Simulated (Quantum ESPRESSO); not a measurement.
## Energy of ZnSe along an even scaling of the cell

System: ZnSe (F-43m, 2 atoms in the cell).
Method: Kohn-Sham DFT of a periodic cell, r2SCAN, SG15 PBE 1.2, no spin polarisation (Quantum ESPRESSO 7.5).

The 7 runs differ only in the geometry, by an even scaling of the cell at fixed fractional positions. The structure derives from an entry of the Crystallography Open Database.

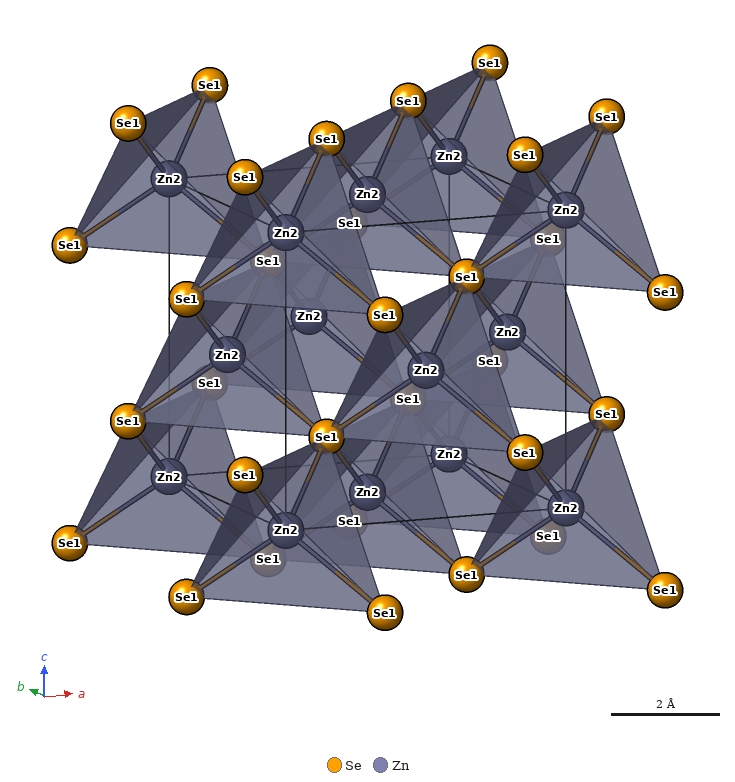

Figure 1. The structure of run 4 (polyhedral view of the cell 4 times as large as that of the calculation, set on its symmetry axes, seen slightly off an axis; polyhedra are completed across the faces of the cell; atoms are numbered from 1 in the order of the input). An atom can appear more than once, as a periodic image.

**Input of run 4**
```
&CONTROL
  calculation = 'scf'
  prefix = 'pwscf'
  outdir = './tmp'
  pseudo_dir = './pseudo'
  tstress = .true.
  disk_io = 'nowf'
/
&SYSTEM
  ibrav = 0
  nat = 2
  ntyp = 2
  ecutwfc = 70
  nbnd = 20
  input_dft = 'r2scan'
  occupations = 'smearing'
  smearing = 'fd'
  degauss = 0.00367493
  nosym = .true.
  nr1 = 48
  nr2 = 48
  nr3 = 48
/
&ELECTRONS
  conv_thr = 1d-08
  electron_maxstep = 120
  mixing_beta = 0.5
/
ATOMIC_SPECIES
Se    78.9710 Se_ONCV_PBE-1.2.upf
Zn    65.3800 Zn_ONCV_PBE-1.2.upf
CELL_PARAMETERS angstrom
   0.0000000000    2.8338000000    2.8338000000
   2.8338000000    0.0000000000    2.8338000000
   2.8338000000    2.8338000000    0.0000000000
ATOMIC_POSITIONS crystal
Se     0.7500000000    0.7500000000    0.7500000000
Zn     0.0000000000    0.0000000000    0.0000000000
K_POINTS automatic
6 6 6 0 0 0
```

Command:
```bash
OMP_NUM_THREADS=1 mpirun -n 4 pw.x -nk 4 -in pw.in > pw.out
```

Lattice vectors (Å) and fractional positions of run 4:
```
   0.000000    2.833800    2.833800
   2.833800    0.000000    2.833800
   2.833800    2.833800    0.000000
Se  0.750000  0.750000  0.750000
Zn  0.000000  0.000000  0.000000
```

Run 3 differs from it as follows:
```diff
-   0.0000000000    2.8338000000    2.8338000000
-   2.8338000000    0.0000000000    2.8338000000
-   2.8338000000    2.8338000000    0.0000000000
+   0.0000000000    2.8147806350    2.8147806350
+   2.8147806350    0.0000000000    2.8147806350
+   2.8147806350    2.8147806350    0.0000000000
```

**Results, with one run withheld**

```tsv
run	volume per atom (Å³)	free energy per atom, from the lowest run given (meV)	pressure (GPa)	gap on the mesh (eV)
1	21.391	25.45	5.40	2.05
2	21.846	12.46	3.65	1.96
3	22.301	?	?	?
4	22.757	0.20	0.66	1.79
5	23.212	0.00	−0.61	1.70
6	23.667	3.24	−1.75	1.62
7	24.122	9.55	−2.77	1.55
```

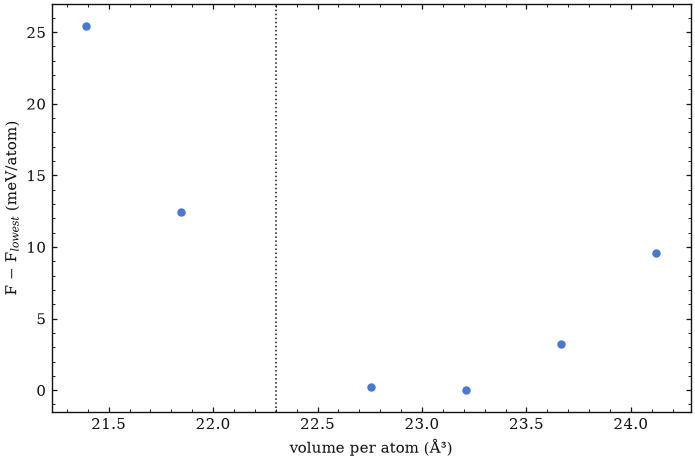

Figure 2. Free energy per atom of the runs given; the dotted line marks run 3.

Estimate the energy of run 3 from the others.

A cubic polynomial in V^(−2/3) (the Birch–Murnaghan form), fitted to the 6 runs given, misses them by at most 0.01 meV per atom. With x = V^(−2/3) − 0.12437 Å⁻², it reads F = 0.021346 + 1010.6 x + 6.7819e+05 x² + 1.1538e+06 x³ (meV per atom). At run 3 it gives 4.21 meV per atom, and the run itself gives 4.21. The slope of the fit gives a pressure −dF/dV of 2.13 GPa there, and the run prints 2.08 GPa. The fit has its minimum at 23.006 Å³ per atom, where V d²F/dV² gives 63.9 GPa: the bulk modulus at this level, since symmetry fixes the shape and the positions. The gap on the mesh goes, without turning, from 2.05 eV in run 1 to 1.55 eV in run 7; run 3 has 1.87 eV. These are gaps of this functional on this mesh, which can miss the band edges; they aren't the measured gap.

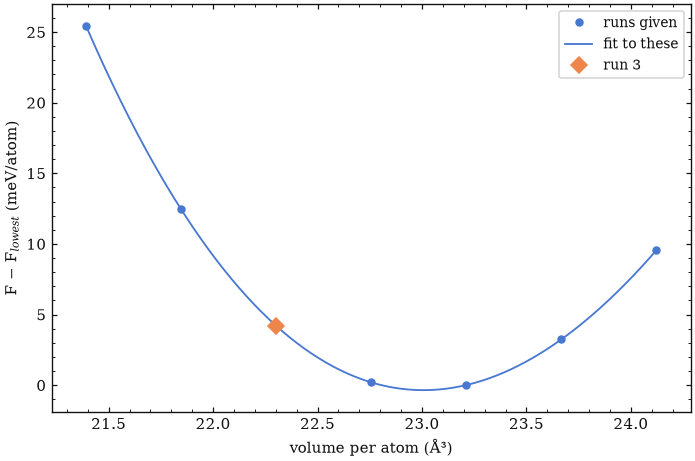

Figure 3. The fit and the withheld run.

**Some lines of the output (run 3)**
```
[...]
     total energy              =    -419.44118623 Ry
     total energy              =    -419.44325546 Ry
     total energy              =    -419.44338562 Ry
     total energy              =    -419.44337861 Ry
     total energy              =    -419.44338198 Ry
     total energy              =    -419.44338212 Ry
     total energy              =    -419.44338217 Ry
     total energy              =    -419.44338215 Ry
     total energy              =    -419.44338216 Ry
     the Fermi energy is     8.0131 ev
!    total energy              =    -419.44338216 Ry
     The total energy is F=E-TS. E is the sum of the following terms:
     Computing stress (Cartesian axis) and pressure
          total   stress  (Ry/bohr**3)                   (kbar)     P=       20.82
```

Notes: Further notes kept with the run: potentials made for another functional. Points of doubt noted for this run: potentials made for another functional.

Timing: 7 timed runs behind this (r2SCAN single point; inputs of 2 atoms) needed 3.3 to 3.5 min of wall time each (median 3.5 min), on 4 MPI ranks of Arm Neoverse V1. The hosts were shared with other jobs, which can slow a run.
